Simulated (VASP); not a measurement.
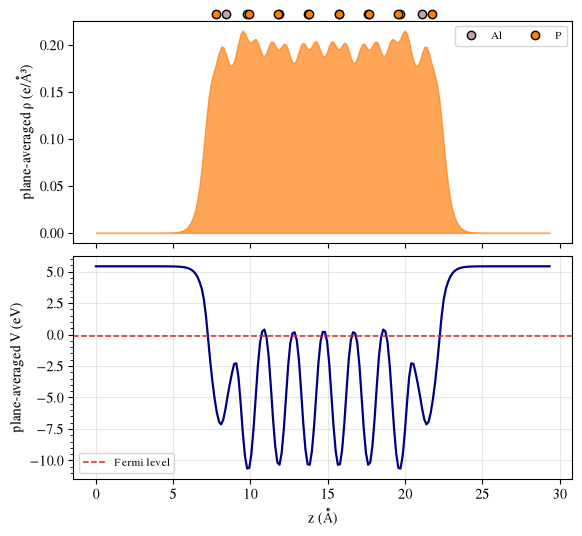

Figure. AlP (slab). Plane average of the electrostatic potential (local pseudopotential plus Hartree) felt by an electron and of the valence electron density across the slab. Circles mark the heights of the atoms.

Method: Kohn-Sham DFT of a periodic cell, LDA, VASP PAW LDA potentials, recommended in VASP.

In a PAW calculation such maps are meaningful between the atoms, not at the nuclei.

### How far above the Fermi level of the calculation is the vacuum level?

5.6 eV. The slab has a gap, so where the Fermi level lies in it, or at its edge, is a convention, and this isn't a work function in the metallic sense.

### How thick is the slab, and how wide the vacuum?

The outermost nuclei are 14.0 Å apart, in 10 atomic planes; the rest of the cell's height, 15.5 Å, is vacuum.

Time and hardware: the VASP run behind this needed 2.2 min of wall time on 8 MPI ranks of Intel Xeon Platinum 8259CL (Skylake/Cascade Lake). The command was `mpirun -np 8 vasp_std > vasp.out`. The host was shared with other jobs.
